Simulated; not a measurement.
## Ba$_{6}$Ti$_{6}$CO$_{19}$: molecular dynamics (part 1 of 5)

Ba$_{6}$Ti$_{6}$CO$_{19}$ (slab, 32 atoms in the cell), computed with DFT PBE, scalar-relativistic, plane waves, PAW, PAW set soft_1, no spin polarisation.

The structure derives from an entry of the Crystallography Open Database. The input holds or restrains some coordinates. It belongs to a series of runs on one base structure; here: dynamics from the last frame of the run before. Figures and captions count atoms from 1; the log counts them from 0 in places.

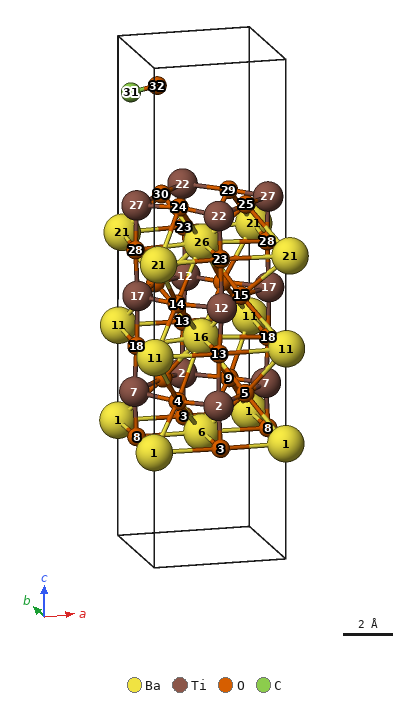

The input geometry (ball-and-stick view of the cell of the calculation, with the vacuum cut short, seen slightly off an axis; atoms are numbered from 1 in the order of the input). An atom can appear more than once, as a periodic image.

## Input
```yaml
accuracy: low
crystal:
  lattice:
    - [5.6738, 0.0, 0.0]
    - [0.0, 5.6903, 0.0]
    - [0.0, 0.0, 20.96375]
  atoms:
    - { symbol: Ba, position: [0.0, 0.0, 0.0477014] }
    - { symbol: Ti, position: [0.48690891, -0.00541288, 0.13501638] }
    - { symbol: O, position: [0.5, 0.9874, 0.0477014] }
    - { symbol: O, position: [0.24818653, 0.2527417, 0.13130409] }
    - { symbol: O, position: [0.75522301, 0.22744465, 0.14039658] }
    - { symbol: Ba, position: [0.5, 0.5, 0.0477014] }
    - { symbol: Ti, position: [-0.01756067, 0.48585104, 0.14059985] }
    - { symbol: O, position: [0.0, 0.4874, 0.0477014] }
    - { symbol: O, position: [0.77924243, 0.75631664, 0.13627709] }
    - { symbol: O, position: [0.27613076, 0.75805382, 0.14483614] }
    - { symbol: Ba, position: [0.00745617, 0.0078161, 0.24157476] }
    - { symbol: Ti, position: [0.5130369, -0.00125981, 0.33427187] }
    - { symbol: O, position: [0.49151643, 0.99259967, 0.24130644] }
    - { symbol: O, position: [0.23764162, 0.23874898, 0.33191317] }
    - { symbol: O, position: [0.73042406, 0.25440244, 0.33939381] }
    - { symbol: Ba, position: [0.49365209, 0.49991285, 0.24261451] }
    - { symbol: Ti, position: [0.00714843, 0.48616532, 0.33605465] }
    - { symbol: O, position: [-0.00141876, 0.47981311, 0.23447038] }
    - { symbol: O, position: [0.72292697, 0.74227073, 0.33516612] }
    - { symbol: O, position: [0.21597819, 0.74763325, 0.34172225] }
    - { symbol: Ba, position: [0.02725287, -0.01860032, 0.43314848] }
    - { symbol: Ti, position: [0.49743841, 0.02192584, 0.52166075] }
    - { symbol: O, position: [0.50760126, 1.00858341, 0.4340691] }
    - { symbol: O, position: [0.25204635, 0.22183119, 0.53074014] }
    - { symbol: O, position: [0.7566894, 0.21020783, 0.52831099] }
    - { symbol: Ba, position: [0.49512033, 0.48136316, 0.43751943] }
    - { symbol: Ti, position: [0.00058001, 0.48822551, 0.52148875] }
    - { symbol: O, position: [-0.01287349, 0.4701536, 0.43173641] }
    - { symbol: O, position: [0.75966345, 0.69995173, 0.52572149] }
    - { symbol: O, position: [0.24842559, 0.70136501, 0.52616355] }
    - { symbol: C, position: [0.08097295, 0.93673958, 0.72168179] }
    - { symbol: O, position: [0.26409073, 0.8703313, 0.73669283] }
basis:
  ecutwfc: 420.0
kpoints:
  mp_grid: { grid: [2, 2, 1] }
hamiltonian:
  xc: pbe
  pseudopotentials: { kind: paw, paw: { folder: soft_1 } }
scf:
  occupations: { method: fermi_dirac, width: 0.02 }
  lower_state_search: "off"
md:
  timestep: 1
  n_steps: 130
  ensemble: nvt_nose_hoover
  temperature: 1000.0
  initial_velocities: maxwell_boltzmann
  seed: 145170
  nose_hoover: { tau: 50.0, chain_length: 5 }
  constraints: [{ sites: [0, 2, 5, 7] }]
```

Machine: 2 threads of Arm Neoverse V1, 24 GiB of memory available, shared host.

Launched with:
```bash
dft run input.yaml --threads 2 --pin off --max-ram 5120MiB --backend cpu --events-out ev --progress --plain --runs-dir out
```

## Log
```
Warning: md: disabling space-group detection — thermal motion breaks the input geometry's symmetry, so no spatial operation reduces the k-mesh or symmetrises the density; time reversal is kept, so that k and −k are solved as one point where they differ and the mesh holds both, and exact exchange and, on two spinor components, a DFT+U term hold to it where the run has them: on two components no moment then forms, and a state that bears one, which a typed moment (crystal.atoms[].spin; refused beside efield: under a hybrid functional) reaches, can lie lower, under hf by electronvolts; crystal.symmetry.detect: false (a key that needs symmetry detection or time reversal refuses this as the deck is read) with time_reversal: false beside it drops time reversal too
Engine: dft, aarch64-unknown-linux-gnu
Pseudopotentials: kind: paw
Pseudopotential: Ba, paw, valence charge 10, recommended cutoff 420 eV (normal), [file]
Pseudopotential: Ti, paw, valence charge 12, recommended cutoff 420 eV (normal), [file]
Pseudopotential: O, paw, valence charge 6, recommended cutoff 420 eV (normal), [file]
Pseudopotential: C, paw, valence charge 4, recommended cutoff 420 eV (normal), [file]
Functional definition: PBE
  parameter kappa = 0.804
  parameter beta = 0.06672455060314922
  exchange = pbe_x(kappa = kappa, mu = beta*pi^2/3)
  correlation = pbe_c(beta = beta)
Crystal: 32 atoms, lattice volume = 676.828 Å³
Basis set: ecut = 420 eV, 13247 PW (Γ), exchange–correlation on 80×80×288 points (8 copies of the dense FFT grid, shifted against one another)
Bands: 157, of which v1, the nominal top of the filled ones, is band 125 counted from 1 (124 counted from 0)
Symmetry: 1 space group operations
k-points: 4
Non-local potential: Ba, projectors of the file, l = 0: 3, l = 1: 2, l = 2: 2, l = 3: 2
Non-local potential: Ti, projectors of the file, l = 0: 3, l = 1: 2, l = 2: 3, l = 3: 1
Non-local potential: O, projectors of the file, l = 0: 2, l = 1: 2, l = 2: 1
Non-local potential: C, projectors of the file, l = 0: 2, l = 1: 2, l = 2: 1
PAW form: soft (Blöchl's): semilocal exchange-correlation on the pseudo side does not see the compensation charge
PAW one-centre angular grid: Ba, 194 points (default); XC on 64 Gauss nodes
PAW one-centre angular grid: Ti, 590 points (default); XC on 64 Gauss nodes
PAW one-centre angular grid: O, 110 points (default); XC on 64 Gauss nodes
PAW one-centre angular grid: C, 110 points (default); XC on 64 Gauss nodes
Initial wavefunctions: pseudopotential atomic-orbital guess
Functional: x = pbe(κ = 0.804, μ = 0.2195149727645171), c = pbe(β = 0.06672455060314922)
SCF iter   1: F=—  HF=-61814.096349 eV  |F-HF|=—  |Δ(HF+E_count)|=         —  Δρ=1.50e-1  dr2=1.73e2  ethr=3.10e-3  ⟨swp⟩=9.0  Hψ=3003  notcnv=0  defer=32
preconditioner: auto → Resta (q_TF=auto, 2.311 Å⁻¹)  ε∞=3.0  [insulator: Δε(μ)=3.523 eV  Ē_g=14.414 eV  σ=0.020 eV  W_gap=1.00  n_scr=130 (ndim 8)  ℏωp=20.3 eV  f_vac=0.307  D(μ)=0.00/eV (n_scr^D=0)  ε∞_Penn≈3.0  vacuum switching on, ρ_ref=1.5e-2 e/Å³]
SCF iter   2: F=—  HF=-61783.327600 eV  |F-HF|=—  |Δ(HF+E_count)|=    3.08e1  Δρ=1.29e-1  dr2=1.20e2  ethr=3.10e-3  ⟨swp⟩=4.0  Hψ=1640  notcnv=0  defer=101
preconditioner: auto → LDOS  [metal: Δε(μ)=0.007 eV  Ē_g=9.871 eV  σ=0.020 eV  W_gap=0.09  n_scr=130 (ndim 8)  ℏωp=19.7 eV  f_vac=0.322  D(μ)=13.10/eV (n_scr^D=84)  β→1.0]
SCF iter   3: F=—  HF=-61772.342240 eV  |F-HF|=—  |Δ(HF+E_count)|=    1.10e1  Δρ=3.24e-2  dr2=9.36e0  ethr=3.10e-3  ⟨swp⟩=3.8  Hψ=1309  notcnv=0  defer=93
SCF iter   4: F=—  HF=-61771.032108 eV  |F-HF|=—  |Δ(HF+E_count)|=    1.31e0  Δρ=1.67e-2  dr2=2.96e0  ethr=3.10e-3  ⟨swp⟩=4.0  Hψ=1321  notcnv=0  defer=93
SCF iter   5: F=—  HF=-61770.991279 eV  |F-HF|=—  |Δ(HF+E_count)|=   4.08e-2  Δρ=1.51e-2  dr2=3.43e0  ethr=1.18e-3  ⟨swp⟩=3.8  Hψ=1159  notcnv=0  defer=106
SCF iter   6: F=—  HF=-61770.603993 eV  |F-HF|=—  |Δ(HF+E_count)|=   3.87e-1  Δρ=7.61e-3  dr2=6.40e-1  ethr=1.18e-3  ⟨swp⟩=3.8  Hψ=763  notcnv=0  defer=100
SCF iter   7: F=—  HF=-61770.505758 eV  |F-HF|=—  |Δ(HF+E_count)|=   9.82e-2  Δρ=2.98e-3  dr2=9.59e-2  ethr=2.56e-4  ⟨swp⟩=4.8  Hψ=1054  notcnv=0  defer=103
SCF iter   8: F=—  HF=-61770.495248 eV  |F-HF|=—  |Δ(HF+E_count)|=   1.05e-2  Δρ=1.32e-3  dr2=1.41e-2  ethr=3.84e-5  ⟨swp⟩=5.5  Hψ=926  notcnv=0  defer=96
SCF iter   9: F=—  HF=-61770.494191 eV  |F-HF|=—  |Δ(HF+E_count)|=   1.06e-3  Δρ=5.34e-4  dr2=2.49e-3  ethr=5.64e-6  ⟨swp⟩=2.8  Hψ=1138  notcnv=0  defer=99
SCF iter  10: F=—  HF=-61770.494197 eV  |F-HF|=—  |Δ(HF+E_count)|=   6.42e-6  Δρ=2.62e-4  dr2=5.23e-4  ethr=9.97e-7  ⟨swp⟩=2.5  Hψ=785  notcnv=0  defer=99
SCF iter  11: F=—  HF=-61770.494260 eV  |F-HF|=—  |Δ(HF+E_count)|=   6.29e-5  Δρ=1.30e-4  dr2=9.04e-5  ethr=2.09e-7  ⟨swp⟩=2.2  Hψ=753  notcnv=0  defer=99
SCF iter  12: F=—  HF=-61770.493872 eV  |F-HF|=—  |Δ(HF+E_count)|=   3.88e-4  Δρ=6.53e-5  dr2=2.28e-5  ethr=3.62e-8  ⟨swp⟩=2.2  Hψ=1001  notcnv=0  defer=99
SCF iter  13: F=—  HF=-61770.493847 eV  |F-HF|=—  |Δ(HF+E_count)|=   2.46e-5  Δρ=3.69e-5  dr2=6.31e-6  ethr=9.12e-9  ⟨swp⟩=2.5  Hψ=797  notcnv=0  defer=99
SCF iter  14: F=—  HF=-61770.493848 eV  |F-HF|=—  |Δ(HF+E_count)|=   1.30e-6  Δρ=1.91e-5  dr2=1.81e-6  ethr=2.52e-9  ⟨swp⟩=2.0  Hψ=817  notcnv=0  defer=99
SCF iter  15: F=—  HF=-61770.493849 eV  |F-HF|=—  |Δ(HF+E_count)|=   2.32e-7  Δρ=9.01e-6  dr2=4.33e-7  ethr=7.24e-10  ⟨swp⟩=2.0  Hψ=747  notcnv=0  defer=99
SCF iter  16: F=—  HF=-61770.493849 eV  |F-HF|=—  |Δ(HF+E_count)|=   5.58e-8  Δρ=3.19e-6  dr2=4.19e-8  ethr=1.73e-10  ⟨swp⟩=2.0  Hψ=769  notcnv=0  defer=99
SCF iter  17: F=-61770.493849 eV  HF=-61770.493849 eV  |F-HF|=5.15e-9  |Δ(HF+E_count)|=   1.70e-8  Δρ=1.88e-6  dr2=1.74e-8  ethr=1.28e-11  ⟨swp⟩=4.0  Hψ=1936  notcnv=0
SCF 1 converged in 17 iterations: F = -61770.493849 eV  dr2 = 1.74e-8
  greatest PAW one-centre occupation: 0.999 electrons in one spin orbital (limit 2), on the Ti atom at site 16 (counted from 0), in its partial waves of l = 0
md step     0: t =     0.00 fs  T =  1000.0 K  F+E_penalty+E_count = -61770.49384875 eV  E_kin = 3.619280 eV  conserved = -61766.87456878 eV  (17 SCF iters)
Initial density: handed on by an earlier stage of this run
Initial wavefunctions: those handed on with the density
iter 1 solved again at ethr=1.19e-5 eV; its pass at ethr=3.10e-3 eV (dr2=2.98e-2 eV) is discarded
SCF iter   1: F=—  HF=-61770.493689 eV  |F-HF|=—  |Δ(HF+E_count)|=         —  Δρ=1.70e-3  dr2=2.92e-2  ethr=1.19e-5  ⟨swp⟩=5.5  Hψ=3136  notcnv=0
preconditioner: auto → Resta (q_TF=auto, 2.311 Å⁻¹)  ε∞=4.5  [insulator: Δε(μ)=1.334 eV  Ē_g=10.449 eV  σ=0.020 eV  W_gap=1.00  n_scr=130 (ndim 8)  ℏωp=19.6 eV  f_vac=0.350  D(μ)=0.00/eV (n_scr^D=0)  ε∞_Penn≈4.5  vacuum switching on, ρ_ref=7.9e-3 e/Å³]
SCF iter   2: F=—  HF=-61770.486720 eV  |F-HF|=—  |Δ(HF+E_count)|=   6.97e-3  Δρ=9.37e-4  dr2=6.96e-3  ethr=1.17e-5  ⟨swp⟩=4.2  Hψ=1030  notcnv=0
SCF iter   3: F=—  HF=-61770.485352 eV  |F-HF|=—  |Δ(HF+E_count)|=   1.37e-3  Δρ=6.45e-4  dr2=3.93e-3  ethr=2.78e-6  ⟨swp⟩=2.8  Hψ=1224  notcnv=0
SCF iter   4: F=—  HF=-61770.484686 eV  |F-HF|=—  |Δ(HF+E_count)|=   6.66e-4  Δρ=2.35e-4  dr2=3.87e-4  ethr=1.57e-6  ⟨swp⟩=2.2  Hψ=1057  notcnv=0
SCF iter   5: F=—  HF=-61770.484650 eV  |F-HF|=—  |Δ(HF+E_count)|=   3.64e-5  Δρ=9.61e-5  dr2=5.09e-5  ethr=1.55e-7  ⟨swp⟩=2.0  Hψ=948  notcnv=0
[...]
md step     1: t =     1.00 fs  T =   997.4 K  F+E_penalty+E_count = -61770.48417414 eV  E_kin = 3.609919 eV  conserved = -61766.87425581 eV  (10 SCF iters)
[... from here on the SCF iterations and repeated set-up lines of each step are left out, up to the last step ...]
md step     2: t =     2.00 fs  T =   990.3 K  F+E_penalty+E_count = -61770.45829253 eV  E_kin = 3.584254 eV  conserved = -61766.87404931 eV  (10 SCF iters)
md step     3: t =     3.00 fs  T =   979.6 K  F+E_penalty+E_count = -61770.41948849 eV  E_kin = 3.545517 eV  conserved = -61766.87402079 eV  (10 SCF iters)
md step     4: t =     4.00 fs  T =   965.5 K  F+E_penalty+E_count = -61770.36832529 eV  E_kin = 3.494323 eV  conserved = -61766.87414890 eV  (10 SCF iters)
md step     5: t =     5.00 fs  T =   947.4 K  F+E_penalty+E_count = -61770.30298697 eV  E_kin = 3.428999 eV  conserved = -61766.87432656 eV  (5 SCF iters)
md step     6: t =     6.00 fs  T =   924.8 K  F+E_penalty+E_count = -61770.22098873 eV  E_kin = 3.347264 eV  conserved = -61766.87439619 eV  (4 SCF iters)
md step     7: t =     7.00 fs  T =   897.6 K  F+E_penalty+E_count = -61770.12164158 eV  E_kin = 3.248611 eV  conserved = -61766.87422575 eV  (5 SCF iters)
md step     8: t =     8.00 fs  T =   866.5 K  F+E_penalty+E_count = -61770.00800115 eV  E_kin = 3.136151 eV  conserved = -61766.87381700 eV  (4 SCF iters)
md step     9: t =     9.00 fs  T =   833.4 K  F+E_penalty+E_count = -61769.88670646 eV  E_kin = 3.016392 eV  conserved = -61766.87335637 eV  (4 SCF iters)
md step    10: t =    10.00 fs  T =   800.3 K  F+E_penalty+E_count = -61769.76508603 eV  E_kin = 2.896452 eV  conserved = -61766.87310728 eV  (10 SCF iters)
md step    11: t =    11.00 fs  T =   768.2 K  F+E_penalty+E_count = -61769.64719645 eV  E_kin = 2.780309 eV  conserved = -61766.87319358 eV  (4 SCF iters)
md step    12: t =    12.00 fs  T =   736.9 K  F+E_penalty+E_count = -61769.53199909 eV  E_kin = 2.667097 eV  conserved = -61766.87348150 eV  (4 SCF iters)
md step    13: t =    13.00 fs  T =   705.4 K  F+E_penalty+E_count = -61769.41535885 eV  E_kin = 2.552983 eV  conserved = -61766.87369373 eV  (5 SCF iters)
md step    14: t =    14.00 fs  T =   672.8 K  F+E_penalty+E_count = -61769.29415993 eV  E_kin = 2.435062 eV  conserved = -61766.87363511 eV  (5 SCF iters)
md step    15: t =    15.00 fs  T =   639.4 K  F+E_penalty+E_count = -61769.16929982 eV  E_kin = 2.314239 eV  conserved = -61766.87330399 eV  (4 SCF iters)
md step    16: t =    16.00 fs  T =   606.6 K  F+E_penalty+E_count = -61769.04584896 eV  E_kin = 2.195445 eV  conserved = -61766.87283938 eV  (4 SCF iters)
md step    17: t =    17.00 fs  T =   576.3 K  F+E_penalty+E_count = -61768.93096872 eV  E_kin = 2.085667 eV  conserved = -61766.87241744 eV  (4 SCF iters)
md step    18: t =    18.00 fs  T =   550.2 K  F+E_penalty+E_count = -61768.83117807 eV  E_kin = 1.991302 eV  conserved = -61766.87217087 eV  (4 SCF iters)
md step    19: t =    19.00 fs  T =   529.4 K  F+E_penalty+E_count = -61768.75026479 eV  E_kin = 1.916116 eV  conserved = -61766.87214769 eV  (4 SCF iters)
md step    20: t =    20.00 fs  T =   514.0 K  F+E_penalty+E_count = -61768.68850744 eV  E_kin = 1.860471 eV  conserved = -61766.87230295 eV  (10 SCF iters)
md step    21: t =    21.00 fs  T =   503.4 K  F+E_penalty+E_count = -61768.64340263 eV  E_kin = 1.822034 eV  conserved = -61766.87251088 eV  (5 SCF iters)
md step    22: t =    22.00 fs  T =   496.7 K  F+E_penalty+E_count = -61768.61168336 eV  E_kin = 1.797748 eV  conserved = -61766.87261009 eV  (4 SCF iters)
md step    23: t =    23.00 fs  T =   493.5 K  F+E_penalty+E_count = -61768.59181262 eV  E_kin = 1.786231 eV  conserved = -61766.87249809 eV  (5 SCF iters)
md step    24: t =    24.00 fs  T =   494.3 K  F+E_penalty+E_count = -61768.58545741 eV  E_kin = 1.789151 eV  conserved = -61766.87223556 eV  (4 SCF iters)
md step    25: t =    25.00 fs  T =   500.2 K  F+E_penalty+E_count = -61768.59646645 eV  E_kin = 1.810224 eV  conserved = -61766.87204705 eV  (4 SCF iters)
md step    26: t =    26.00 fs  T =   511.7 K  F+E_penalty+E_count = -61768.62745854 eV  E_kin = 1.851968 eV  conserved = -61766.87215520 eV  (4 SCF iters)
md step    27: t =    27.00 fs  T =   528.4 K  F+E_penalty+E_count = -61768.67650390 eV  E_kin = 1.912578 eV  conserved = -61766.87257446 eV  (4 SCF iters)
md step    28: t =    28.00 fs  T =   548.6 K  F+E_penalty+E_count = -61768.73691327 eV  E_kin = 1.985714 eV  conserved = -61766.87308188 eV  (5 SCF iters)
md step    29: t =    29.00 fs  T =   570.2 K  F+E_penalty+E_count = -61768.80051263 eV  E_kin = 2.063556 eV  conserved = -61766.87340930 eV  (5 SCF iters)
md step    30: t =    30.00 fs  T =   591.5 K  F+E_penalty+E_count = -61768.86169182 eV  E_kin = 2.140644 eV  conserved = -61766.87344089 eV  (10 SCF iters)
md step    31: t =    31.00 fs  T =   612.2 K  F+E_penalty+E_count = -61768.91929667 eV  E_kin = 2.215757 eV  conserved = -61766.87324936 eV  (5 SCF iters)
md step    32: t =    32.00 fs  T =   633.0 K  F+E_penalty+E_count = -61768.97567595 eV  E_kin = 2.291074 eV  conserved = -61766.87300343 eV  (4 SCF iters)
md step    33: t =    33.00 fs  T =   654.8 K  F+E_penalty+E_count = -61769.03413807 eV  E_kin = 2.369757 eV  conserved = -61766.87286159 eV  (4 SCF iters)
md step    34: t =    34.00 fs  T =   677.9 K  F+E_penalty+E_count = -61769.09644263 eV  E_kin = 2.453499 eV  conserved = -61766.87291314 eV  (4 SCF iters)
md step    35: t =    35.00 fs  T =   702.1 K  F+E_penalty+E_count = -61769.16137221 eV  E_kin = 2.541107 eV  conserved = -61766.87315184 eV  (4 SCF iters)
md step    36: t =    36.00 fs  T =   726.3 K  F+E_penalty+E_count = -61769.22480645 eV  E_kin = 2.628540 eV  conserved = -61766.87347818 eV  (5 SCF iters)
md step    37: t =    37.00 fs  T =   748.9 K  F+E_penalty+E_count = -61769.28129851 eV  E_kin = 2.710441 eV  conserved = -61766.87372662 eV  (4 SCF iters)
md step    38: t =    38.00 fs  T =   768.9 K  F+E_penalty+E_count = -61769.32669428 eV  E_kin = 2.782687 eV  conserved = -61766.87373369 eV  (5 SCF iters)
md step    39: t =    39.00 fs  T =   786.0 K  F+E_penalty+E_count = -61769.36063338 eV  E_kin = 2.844800 eV  conserved = -61766.87345128 eV  (5 SCF iters)
md step    40: t =    40.00 fs  T =   801.4 K  F+E_penalty+E_count = -61769.38719017 eV  E_kin = 2.900545 eV  conserved = -61766.87303179 eV  (10 SCF iters)
md step    41: t =    41.00 fs  T =   816.6 K  F+E_penalty+E_count = -61769.41248737 eV  E_kin = 2.955641 eV  conserved = -61766.87276280 eV  (4 SCF iters)
md step    42: t =    42.00 fs  T =   832.7 K  F+E_penalty+E_count = -61769.44038096 eV  E_kin = 3.013671 eV  conserved = -61766.87284184 eV  (4 SCF iters)
md step    43: t =    43.00 fs  T =   849.2 K  F+E_penalty+E_count = -61769.46955552 eV  E_kin = 3.073323 eV  conserved = -61766.87318981 eV  (4 SCF iters)
md step    44: t =    44.00 fs  T =   864.6 K  F+E_penalty+E_count = -61769.49461966 eV  E_kin = 3.129376 eV  conserved = -61766.87352580 eV  (5 SCF iters)
md step    45: t =    45.00 fs  T =   877.7 K  F+E_penalty+E_count = -61769.51018927 eV  E_kin = 3.176510 eV  conserved = -61766.87361750 eV  (5 SCF iters)
md step    46: t =    46.00 fs  T =   887.7 K  F+E_penalty+E_count = -61769.51449209 eV  E_kin = 3.212788 eV  conserved = -61766.87342830 eV  (4 SCF iters)
md step    47: t =    47.00 fs  T =   895.3 K  F+E_penalty+E_count = -61769.51010674 eV  E_kin = 3.240469 eV  conserved = -61766.87308697 eV  (4 SCF iters)
md step    48: t =    48.00 fs  T =   901.9 K  F+E_penalty+E_count = -61769.50208560 eV  E_kin = 3.264279 eV  conserved = -61766.87277535 eV  (5 SCF iters)
md step    49: t =    49.00 fs  T =   908.7 K  F+E_penalty+E_count = -61769.49515050 eV  E_kin = 3.288706 eV  conserved = -61766.87263075 eV  (4 SCF iters)
md step    50: t =    50.00 fs  T =   916.2 K  F+E_penalty+E_count = -61769.49147684 eV  E_kin = 3.315818 eV  conserved = -61766.87270123 eV  (10 SCF iters)
md step    51: t =    51.00 fs  T =   924.0 K  F+E_penalty+E_count = -61769.48984693 eV  E_kin = 3.344387 eV  conserved = -61766.87293972 eV  (5 SCF iters)
md step    52: t =    52.00 fs  T =   931.3 K  F+E_penalty+E_count = -61769.48639363 eV  E_kin = 3.370605 eV  conserved = -61766.87321159 eV  (5 SCF iters)
md step    53: t =    53.00 fs  T =   936.7 K  F+E_penalty+E_count = -61769.47676727 eV  E_kin = 3.390202 eV  conserved = -61766.87333342 eV  (5 SCF iters)
md step    54: t =    54.00 fs  T =   939.8 K  F+E_penalty+E_count = -61769.45899861 eV  E_kin = 3.401227 eV  conserved = -61766.87316867 eV  (5 SCF iters)
md step    55: t =    55.00 fs  T =   941.1 K  F+E_penalty+E_count = -61769.43552521 eV  E_kin = 3.405983 eV  conserved = -61766.87275397 eV  (4 SCF iters)
md step    56: t =    56.00 fs  T =   942.3 K  F+E_penalty+E_count = -61769.41252046 eV  E_kin = 3.410336 eV  conserved = -61766.87234601 eV  (3 SCF iters)
md step    57: t =    57.00 fs  T =   944.9 K  F+E_penalty+E_count = -61769.39601414 eV  E_kin = 3.420003 eV  conserved = -61766.87226055 eV  (4 SCF iters)
md step    58: t =    58.00 fs  T =   949.4 K  F+E_penalty+E_count = -61769.38717759 eV  E_kin = 3.436079 eV  conserved = -61766.87260374 eV  (4 SCF iters)
md step    59: t =    59.00 fs  T =   954.2 K  F+E_penalty+E_count = -61769.38068466 eV  E_kin = 3.453449 eV  conserved = -61766.87317415 eV  (5 SCF iters)
md step    60: t =    60.00 fs  T =   957.0 K  F+E_penalty+E_count = -61769.36765367 eV  E_kin = 3.463526 eV  conserved = -61766.87364516 eV  (10 SCF iters)
md step    61: t =    61.00 fs  T =   955.7 K  F+E_penalty+E_count = -61769.34054931 eV  E_kin = 3.458893 eV  conserved = -61766.87382484 eV  (5 SCF iters)
md step    62: t =    62.00 fs  T =   949.4 K  F+E_penalty+E_count = -61769.29624564 eV  E_kin = 3.436316 eV  conserved = -61766.87373923 eV  (4 SCF iters)
md step    63: t =    63.00 fs  T =   938.5 K  F+E_penalty+E_count = -61769.23579790 eV  E_kin = 3.396633 eV  conserved = -61766.87354644 eV  (4 SCF iters)
md step    64: t =    64.00 fs  T =   923.5 K  F+E_penalty+E_count = -61769.16208095 eV  E_kin = 3.342530 eV  conserved = -61766.87341235 eV  (4 SCF iters)
md step    65: t =    65.00 fs  T =   905.2 K  F+E_penalty+E_count = -61769.07719449 eV  E_kin = 3.276025 eV  conserved = -61766.87342945 eV  (4 SCF iters)
md step    66: t =    66.00 fs  T =   883.3 K  F+E_penalty+E_count = -61768.98091806 eV  E_kin = 3.196934 eV  conserved = -61766.87359480 eV  (4 SCF iters)
automatic band count: iteration 1 solves 145 bands in place of 157: the levels show a gap, and the empty bands left out lie too high to hold charge; the band table lists the bands solved (type scf.n_extra_bands for more)
preconditioner: auto → Resta (q_TF=auto, 2.311 Å⁻¹)  ε∞=5.0  [insulator: Δε(μ)=1.429 eV  Ē_g=9.821 eV  σ=0.020 eV  W_gap=1.00  n_scr=130 (ndim 8)  ℏωp=19.6 eV  f_vac=0.347  D(μ)=0.00/eV (n_scr^D=0)  ε∞_Penn≈5.0  vacuum switching on, ρ_ref=7.0e-3 e/Å³]
md step    67: t =    67.00 fs  T =   857.3 K  F+E_penalty+E_count = -61768.87073345 eV  E_kin = 3.102875 eV  conserved = -61766.87380534
```

The PBE dynamics run behind this (32 atoms in its input) took 28 min on 2 threads of Arm Neoverse V1. The machine was shared, so the time is rough. The program was a development build.
